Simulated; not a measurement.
# LiNbO3: what the fields show

The calculation's input:

```
crystal:
  lattice:
    - [5.1539432904, 0.0, 0.0]
    - [2.5765896486, 4.8943911434, 0.0]
    - [0.0028181157, 2.7149551941, 8.504565183]
  atoms:
    - { symbol: Li, position: [0.44131528, 0.11889534, 0.14697452] }
    - { symbol: Li, position: [0.94149066, 0.11933708, 0.64677836] }
    - { symbol: Li, position: [0.19102128, 0.6168362, 0.3978071] }
    - { symbol: Li, position: [0.68943193, 0.61824039, 0.89715355] }
    - { symbol: Nb, position: [0.01742124, 0.9653022, 0.00582126] }
    - { symbol: Nb, position: [0.51774108, 0.96513307, 0.50576959] }
    - { symbol: Nb, position: [0.76745656, 0.46531935, 0.25567277] }
    - { symbol: Nb, position: [0.26723463, 0.46549299, 0.75574773] }
    - { symbol: O, position: [0.74394294, 0.77593584, 0.36463771] }
    - { symbol: O, position: [0.78700364, 0.77611065, 0.05765304] }
    - { symbol: O, position: [0.30491957, 0.77596876, 0.18950043] }
    - { symbol: O, position: [0.18676282, 0.27599834, 0.30766713] }
    - { symbol: O, position: [0.66891978, 0.27608325, 0.43943805] }
    - { symbol: O, position: [0.24339824, 0.77639184, 0.86449689] }
    - { symbol: O, position: [0.73007412, 0.27617962, 0.11460312] }
    - { symbol: O, position: [0.28705484, 0.7763249, 0.55773829] }
    - { symbol: O, position: [0.80481382, 0.77595804, 0.68954867] }
    - { symbol: O, position: [0.68658014, 0.27635562, 0.80774191] }
    - { symbol: O, position: [0.16892992, 0.27598845, 0.9394431] }
    - { symbol: O, position: [0.23029003, 0.27654809, 0.61440676] }
kpoints:
  mp_grid: { grid: [6, 6, 4] }
hamiltonian:
  xc: pbe
scf:
  occupations: { method: fermi_dirac, width: 0.02 }
relax:
  f_tol: 0.005
  cell: {}
output:
  write_density: true
  write_potential: true
  elf: true
  volumetric_format: npy
```

The fields are those of the relaxed geometry.

Space group R3c (the run itself found P1); a cell that goes back to a database of computed crystals (as listed there, or changed since), not necessarily the ambient phase; started from the database structure prototype, which need not be the ambient phase.

Method: DFT, PBE, plane waves, PAW.

The density is the valence pseudo-density of a PAW calculation; it isn't the true density close to the nuclei.

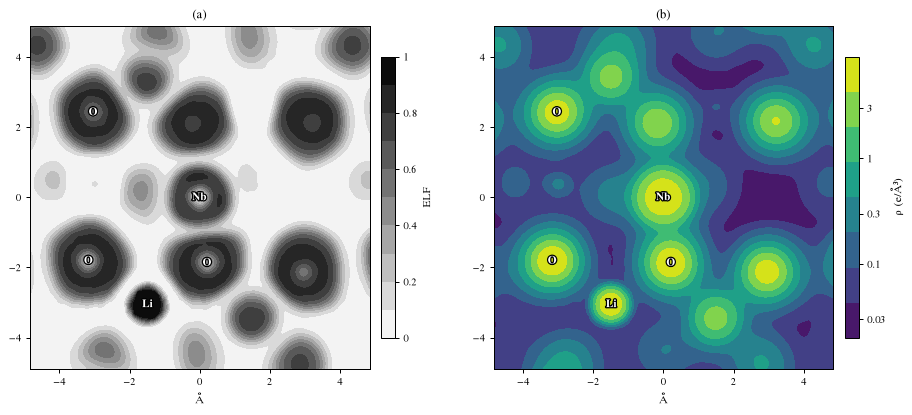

Figure 1. (a) ELF; (b) valence electron density on the (11̄0) plane of the calculation cell.

What does the map show?

Answer.
- The section cuts through Li, Nb and O sites.
- Atoms just off the plane (Li, 0.6 Å away, Nb, 0.7 Å away and O, 0.3 Å away) can leave unmarked features too.
- Nb–O (1.88 Å): ρ is about 1.2 e/Å³ halfway; the ELF peaks at about 0.80 in the valence shell of O, 0.5 Å from its nucleus, and drops to about 0.30 between the two atoms; no localised pair shows between them.
- Li–O (2.08 Å): ρ at the midpoint is about 0.26 e/Å³; the ELF peaks at about 0.85 in the valence shell of O, 0.6 Å from its nucleus, and falls to about 0 next to Li; a largely ionic contact.
- Between the atoms the lowest density in this plane is 0.02 e/Å³.
- The features right at Li and Nb lie inside the PAW spheres, where the map follows smoothed inner orbitals and isn't to be read closely.

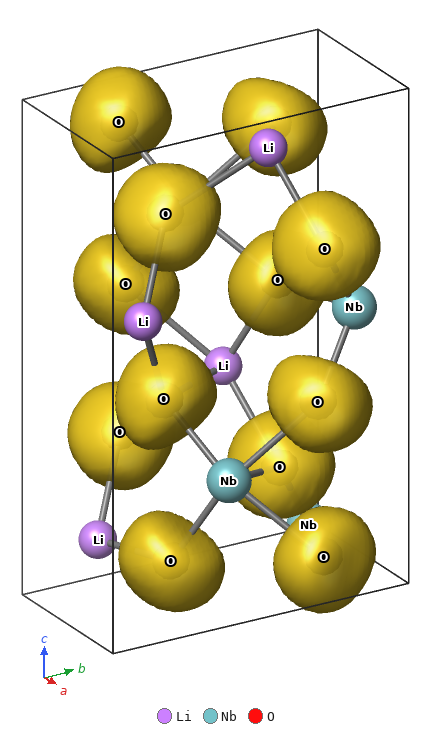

Figure 2. Isosurface of the ELF at 0.65 (yellow), seen slightly off an axis. Only the valence region is drawn (cores and ρ < 0.01 e/Å³ removed). Sticks mark near contacts.

Describe the localisation domains.

Answer. The ELF exceeds this value in twelve regions wrapped around O (the valence shell of each), counted in one cell of 20 atoms. Regions shared between cells count once.

Does the calculation give a band gap?

Answer. It is gapped, with a Kohn–Sham gap of 3.5 eV on the k-point mesh (the band edges may lie off the mesh, which would make the gap smaller).

The PBE relaxation behind this (20 atoms in its input) took 19 s on one NVIDIA H100 GPU, with 4 threads of AMD EPYC 7R13 (Zen 3). The host was shared with other jobs. The program was a development build.
